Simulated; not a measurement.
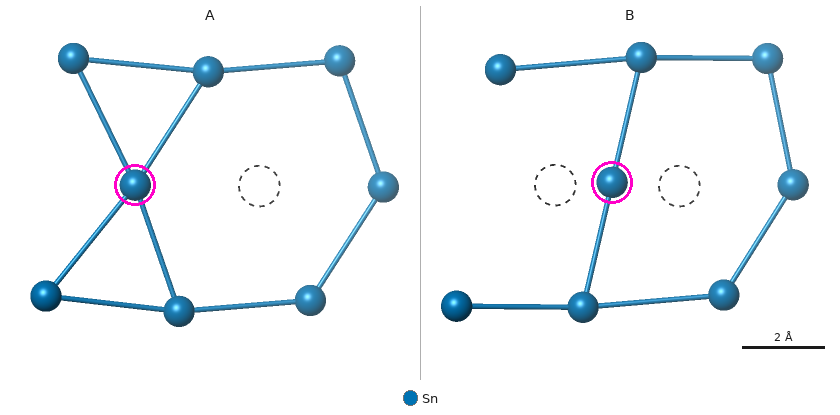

A vacancy jump of tin in Sn (I4/mmm phase), in a neutral cell with 19 atoms, whose images lie 8.7 Å apart. One frame is the relaxed vacancy; in the other the neighbouring Sn atom (ringed) was set half-way along its jump of 3.29 Å and all atoms were relaxed in the symmetry of that start. Dashed circles mark empty sites. A ball-and-stick model of the slice 3.8 Å thick through the jump, out to 4.8 Å from its middle, seen across the jump.

All numbers below come from DFT PBE+D3(BJ), scalar-relativistic, plane waves, PAW. (plane-wave cutoff 420 eV; k-point mesh 4 × 4 × 4; occupations gaussian; smearing width 0.1 eV; no spin polarisation; atoms relaxed in a fixed cell; force threshold 0.02 eV/Å).

### Which frame is the half-way one, and how far apart are the two in energy?

Frame B is the half-way start after relaxation. It lies 0.10 eV above the relaxed vacancy. The atom stays half-way, on the straight line. The symmetry of the start was kept and can hold it there, so for a path with one hump at the middle this is the barrier or an upper bound to it. There it has 6 Sn as nearest neighbours, the closest at 3.14 Å. Both cells are metallic on the mesh.

Timing: of two of the runs behind this (PBE+D3(BJ) relaxation; inputs of 19 atoms), the shorter took 5 min of wall time and the longer 10 min, on 4 threads of Arm Neoverse V1. Launch command: `dft run input.yaml --threads 4 --pin off --max-ram 9216MiB --backend cpu --events-out ev --progress --plain --runs-dir out`. The hosts were shared, and the program was a development build.
